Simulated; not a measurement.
Te2Mo: several calculations on one system

### Relaxation

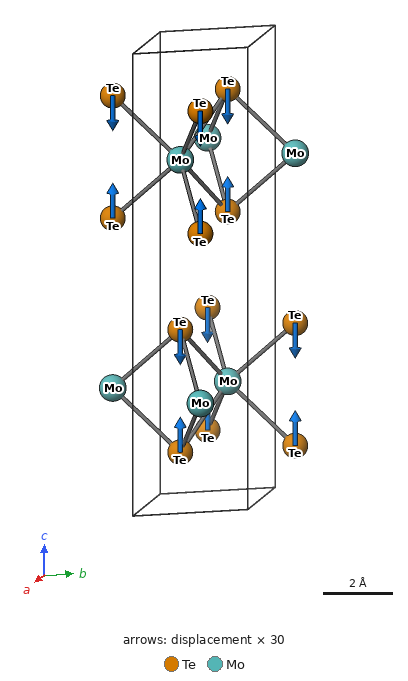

A relaxation of crystalline Te$_{2}$Mo (set up in P6_3/mmc). The starting structure is drawn; blue arrows show the displacements (the part carried along by the change of the cell is left out), magnified 30 times.

The picture is a ball-and-stick view of the cell of the calculation, seen slightly off an axis.

Case: volume × 1.03, shape and atoms relaxed.

Level of theory: DFT PBE+D3(BJ), scalar-relativistic, plane waves, PAW. Set-up: plane-wave cutoff 420 eV; k-point mesh 12 × 12 × 2; occupations gaussian; smearing width 0.02 eV; no spin polarisation; cell relaxed at fixed volume; force threshold 0.01 eV/Å; at most 30 steps.

Question: Describe the change and its energy.

Answer: The largest moves relative to the cell, 0.036 Å, are those of Te atoms. Mo stays in place. The drawn cell changes at constant volume: a = b 3.531 → 3.517 Å (−0.4 %), c 13.837 → 13.945 Å (+0.8 %). Some distances before and after: Mo–Te 2.743 → 2.723 Å. The space group stays P6_3/mmc (No. 194). The energy falls by 4.1 meV per atom in 3 accepted moves (5 points after the start). The largest force component goes from 0.38 to 0.00023 eV/Å. The pressure goes from −2.92 to −1.14 GPa. The line search rejected the trial step at point 1 of the run, counted from 0. The SCF was repeated once at an unchanged geometry on a basis and grid sized afresh for the cell, which shifted the energy by less than 0.05 meV per atom at most. The run took 58 s on 2 threads of Arm Neoverse V1, on a shared host, peak memory 0.58 GiB.

### Relaxation

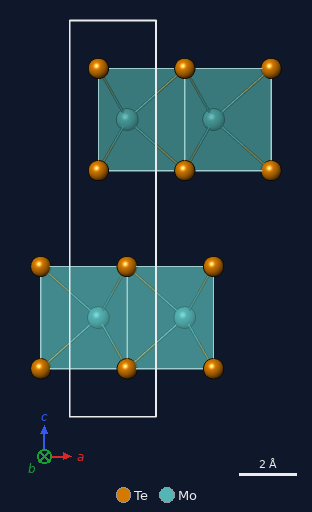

Solid Te2Mo (set up in P6_3/mmc), before the relaxation. Style: polyhedral. Shown: the cell of the calculation, repeated 2 × 1 × 1 with one cell outlined, along the b axis.

All numbers below come from an electronic-structure code, DFT PBE+D3(BJ), scalar-relativistic, plane waves, PAW.

Input file:
```yaml
crystal:
  lattice:
    - [3.5182, 0.0, 0.0]
    - [-1.7591, 3.0468505756, 0.0]
    - [0.0, 0.0, 13.9736]
  atoms:
    - { symbol: Te, position: [0.3333333333, 0.6666666667, 0.621] }
    - { symbol: Te, position: [0.6666666667, 0.3333333333, 0.121] }
    - { symbol: Te, position: [0.3333333333, 0.6666666667, 0.879] }
    - { symbol: Te, position: [0.6666666667, 0.3333333333, 0.379] }
    - { symbol: Mo, position: [0.3333333333, 0.6666666667, 0.25] }
    - { symbol: Mo, position: [0.6666666667, 0.3333333333, 0.75] }
basis:
  ecutwfc: 420
kpoints:
  mp_grid: { grid: [12, 12, 2] }
hamiltonian:
  xc: pbe
  dispersion: d3bj
scf:
  occupations: { method: gaussian, width: 0.02 }
output:
  forces: true
  stress: true
  eigenvalues: true
  write_density: true
  write_potential: true
  elf: true
  volumetric_format: npy
relax:
  adjacent_minimum: "off"
  f_tol: 0.005
  max_steps: 80
  cell: { stress_tol: 0.05 }
```

Command:
```bash
dft run input.yaml --threads 2 --pin off --max-ram 5120MiB --backend cpu --events-out ev --progress --plain --runs-dir out
```

**Where does the relaxation end?**

Over 3 accepted moves (5 points after the start) the energy falls by 23.0 meV per cell of the calculation. Largest force component: 0.17 eV/Å at the start, 0.0048 eV/Å at the end. Pressure: −0.53 GPa at the start and −0.01 GPa at the end. The line search rejected the trial step at point 1 of the run, counted from 0. The SCF was repeated once at an unchanged geometry on a basis and grid sized afresh for the cell, which shifted the energy by 1.0 meV per cell of the calculation at most. The largest moves relative to the cell, 0.050 Å, are those of Te1, Te2, Te3 and Te4. Te2 goes along −c. Mo stays in place. The drawn cell changes as follows: a = b 3.518 → 3.496 Å (−0.6 %), c 13.974 → 13.701 Å (−2.0 %); the volume changes by −3.2 %. The space group stays P6_3/mmc (No. 194).

The end point in the same view:

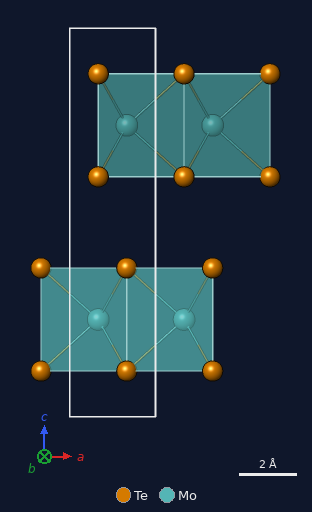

### A change

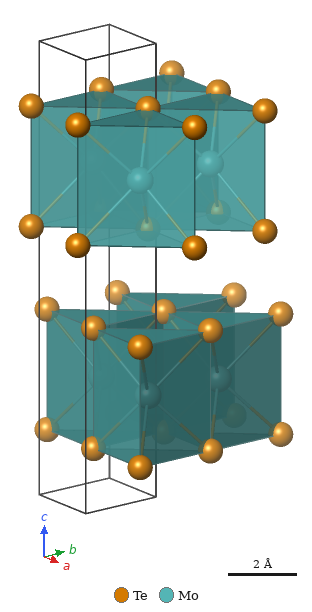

This is a crystal of Te2Mo (set up in P6_3/mmc). Style: polyhedral. Shown: the cell of the calculation, repeated 2 × 2 × 1 with one cell outlined, slightly off an axis.

Theory: DFT PBE+D3(BJ), scalar-relativistic, plane waves, PAW. Settings: plane-wave cutoff 420 eV; k-point mesh 12 × 12 × 2; occupations gaussian; smearing width 0.02 eV; no spin polarisation.

The variant: The volume is changed by −6.0 %. The cell's shape and the atoms are relaxed at that volume.

Question: What is the effect?

Answer: The energy rises by 14.9 meV per atom. Pressure: 0.0 GPa before, 3.6 GPa after. The volume changes by −6.0 %, with a = b 3.496 → 3.441 Å (−1.6 %), c 13.701 → 13.295 Å (−3.0 %). The largest moves relative to the cell, 0.061 Å, are those of Te atoms. Mo stays in place. Some distances before and after: Mo–Te 2.716 → 2.697 Å. The space group stays P6_3/mmc (No. 194).

The changed structure in the same view:

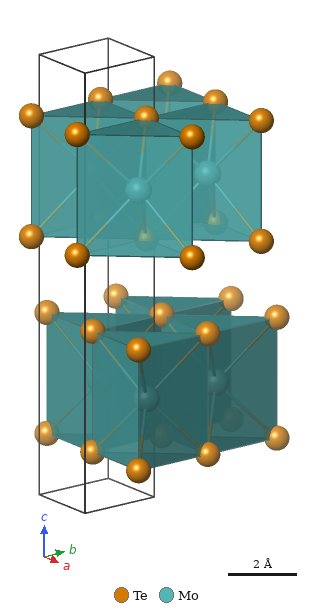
